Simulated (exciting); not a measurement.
**Energy of MgS along an even scaling of the cell**

System: MgS (F-43m, 2 atoms in the cell).
Method: Kohn-Sham DFT of a periodic cell, PBE, all-electron LAPW+lo, shipped species files, no spin polarisation (exciting sodium).

The 7 runs differ only in the geometry, by an even scaling of the cell at fixed fractional positions. The structure derives from a Materials Project entry.

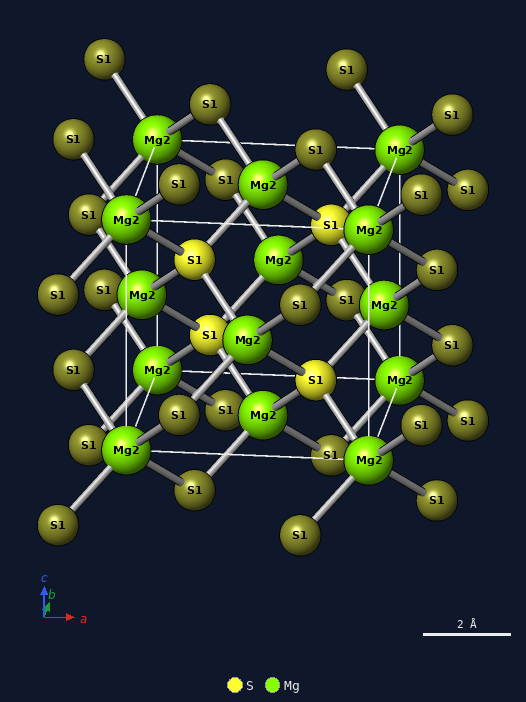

Figure 1. The structure of run 4 (ball-and-stick view of the cell 4 times as large as that of the calculation, set on its symmetry axes, seen at an oblique angle; neighbours outside the cell are drawn fainter; atoms are numbered from 1 in the order of the input).

## Input of run 4
```
<input>
  <title>MgS</title>
  <structure speciespath="./" tshift="false">
    <crystal scale="1">
      <basevect>0.000000000000 5.353820966639 5.353820966639</basevect>
      <basevect>5.353820966639 0.000000000000 5.353820966639</basevect>
      <basevect>5.353820966639 5.353820966639 0.000000000000</basevect>
    </crystal>
    <species speciesfile="S.xml" rmt="1.9">
      <atom coord="0.250000000000 0.250000000000 0.250000000000"/>
    </species>
    <species speciesfile="Mg.xml" rmt="2">
      <atom coord="0.000000000000 0.000000000000 0.000000000000"/>
    </species>
  </structure>
  <groundstate do="fromscratch" ngridk="8 8 8" rgkmax="7.5" gmaxvr="14" lmaxapw="10" lmaxmat="10" lmaxvr="8" xctype="GGA_PBE" stype="Fermi Dirac" swidth="0.00183747" nempty="10" ValenceRelativity="iora*" epsengy="1e-05" epspot="1e-05" maxscl="60" tforce="true" outputlevel="normal"/>
  <properties>
    <chargedensityplot>
      <plot3d>
        <box grid="21 21 21">
          <origin coord="0 0 0"/>
          <point coord="1 0 0"/>
          <point coord="0 1 0"/>
          <point coord="0 0 1"/>
        </box>
      </plot3d>
    </chargedensityplot>
    <elfplot>
      <plot3d>
        <box grid="21 21 21">
          <origin coord="0 0 0"/>
          <point coord="1 0 0"/>
          <point coord="0 1 0"/>
          <point coord="0 0 1"/>
        </box>
      </plot3d>
    </elfplot>
    <exccplot>
      <plot3d>
        <box grid="21 21 21">
          <origin coord="0 0 0"/>
          <point coord="1 0 0"/>
          <point coord="0 1 0"/>
          <point coord="0 0 1"/>
        </box>
      </plot3d>
    </exccplot>
  </properties>
</input>
```

Command:
```bash
OMP_NUM_THREADS=1 exciting_smp
```

Lattice vectors (Å) and fractional positions of run 4:
```
   0.000000    2.833120    2.833120
   2.833120    0.000000    2.833120
   2.833120    2.833120    0.000000
S   0.250000  0.250000  0.250000
Mg  0.000000  0.000000  0.000000
```

Run 3 has the same physical settings and fractional positions; its lattice vectors (Å) are:
```
   0.000000    2.814105    2.814105
   2.814105    0.000000    2.814105
   2.814105    2.814105    0.000000
```

## Results, with one run withheld

```tsv
run	volume per atom (Å³)	free energy per atom, from the lowest run given (meV)	gap on the mesh (eV)
1	21.376	26.33	3.77
2	21.831	14.07	3.66
3	22.285	?	?
4	22.740	1.19	3.45
5	23.195	0.00	3.35
6	23.650	1.84	3.26
7	24.105	6.48	3.17
```

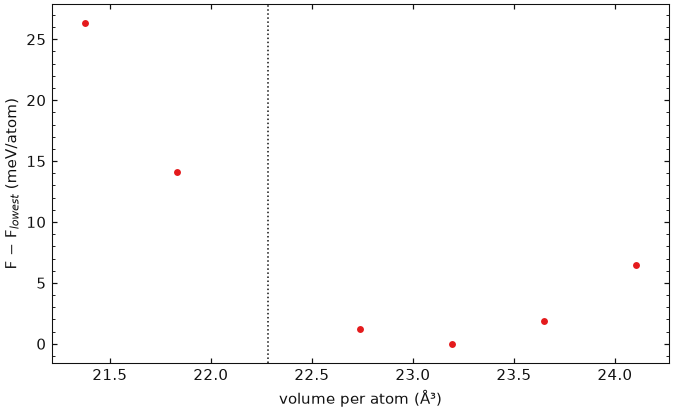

Figure 2. Free energy per atom of the runs given; the dotted line marks run 3.

What should run 3 give?

A cubic polynomial in V^(−2/3) (the Birch–Murnaghan form), fitted to the 6 runs given, misses them by at most 0.03 meV per atom. With x = V^(−2/3) − 0.12443 Å⁻², it reads F = 0.96063 + 1535.3 x + 5.9133e+05 x² − 1.1115e+06 x³ (meV per atom). At run 3 it gives 5.81 meV per atom, and the run itself gives 5.68. The fit has its minimum at 23.143 Å³ per atom, where V d²F/dV² gives 55.6 GPa: the bulk modulus at this level, since symmetry fixes the shape and the positions. The gap on the mesh goes, without turning, from 3.77 eV in run 1 to 3.17 eV in run 7; run 3 has 3.55 eV. These are gaps of this functional on this mesh, which can miss the band edges; they aren't the measured gap.

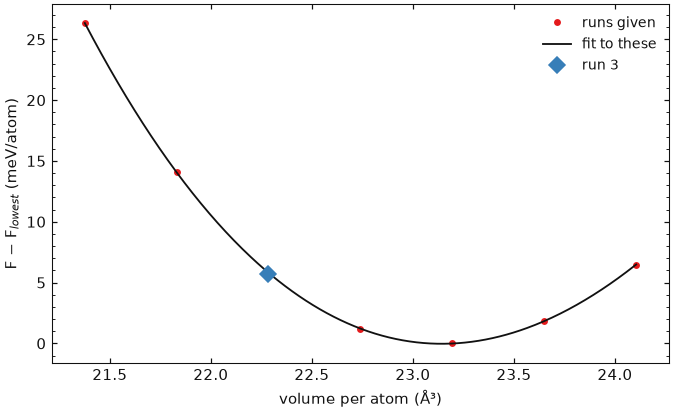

Figure 3. The fit and the withheld run.

## Some lines of the output (run 3)
```
[...]
 Fermi energy                               :         0.12640010
 Estimated fundamental gap                  :         0.13053959
 Absolute change in total energy   (target) :  0.136398E-03  ( 0.100000E-04)
 Total energy                               :      -599.63541124
 Fermi energy                               :         0.12639967
 Estimated fundamental gap                  :         0.13053999
 Absolute change in total energy   (target) :  0.383981E-04  ( 0.100000E-04)
 Total energy                               :      -599.63540715
 Fermi energy                               :         0.12639970
 Estimated fundamental gap                  :         0.13053997
 Absolute change in total energy   (target) :  0.409273E-05  ( 0.100000E-04)
 Total energy                               :      -599.63540741
 Absolute change in total energy   (target) :  0.256941E-06  ( 0.100000E-04)
 Total energy                               :      -599.63540739
```

Wall-clock times with 2 atoms in the input: PBE equation of state (6 runs), 64 to 82 s each; PBE single point, 88 s. They ran on one thread of Intel Xeon Platinum 8488C (Sapphire Rapids). The times give a sense of scale, and aren't a controlled comparison. The hosts were shared with other jobs.
